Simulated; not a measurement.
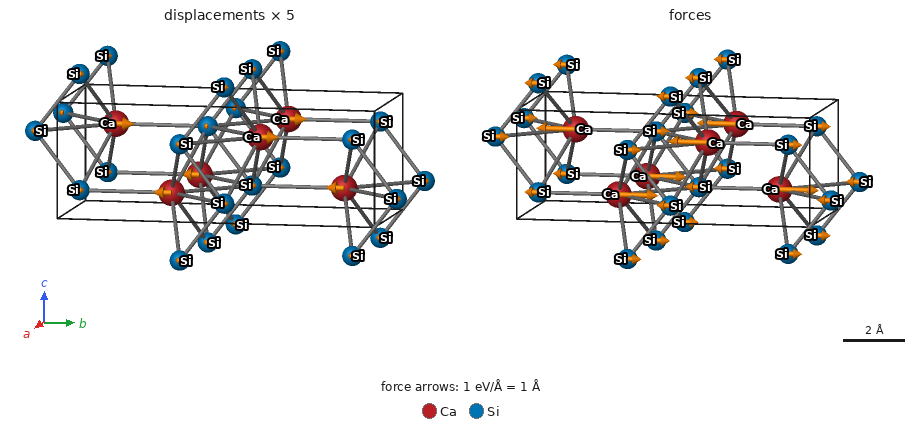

Left: a symmetric starting cell of CaSi, with orange arrows for the displacements applied to it (without the part that the change of the cell carries along). Right: the displaced structure with the computed forces. Besides, the cell is strained by +2.1 % along a, −6.2 % along c, −7.7 % along b (volume −11.5 %). Style: ball-and-stick. Shown: the conventional cell (2 times the calculation's cell), slightly off an axis. Lengths and directions refer to the drawn axes.

The calculation used DFT PBEsol, scalar-relativistic, plane waves, PAW. Settings: plane-wave cutoff 420 eV; k-point mesh 10 × 10 × 12; occupations gaussian; smearing width 0.1 eV; no spin polarisation.

> Where do the forces point?

Atoms are displaced by up to 0.13 Å (root mean square over those that move 0.09 Å) relative to the cell. No relaxation follows. The starting cell wasn't computed here and needn't be at equilibrium, so pressure and forces aren't due to the change alone. The pressure is 6.2 GPa (not all of it need come from the change, since the unchanged cell can be under pressure at this level too). The principal stresses (compression positive) are 12.4 GPa along b, 7.7 GPa along c, −1.6 GPa along a. The largest forces, 1.4 eV/Å, act on 2 Ca atoms of the calculation's cell. The forces point straight back along the displacements (cosine −0.99). Near-neighbour distances before and after: Ca–Si 3.131 → 2.733 Å, Si–Si 2.471 → 2.343 Å, Ca–Si 3.108 → 3.080 Å, Ca–Si 3.226 → 3.249 Å. The space group stays Cmcm (No. 63).

Run time: the PBEsol single point behind this (4 atoms in its input) took 37 s of wall time on one thread (processor not recorded). Command: `dft run input.yaml --threads 1 --pin off --max-ram 1331MiB --backend cpu --events-out ev --progress --plain --runs-dir out`. The program was a development build.
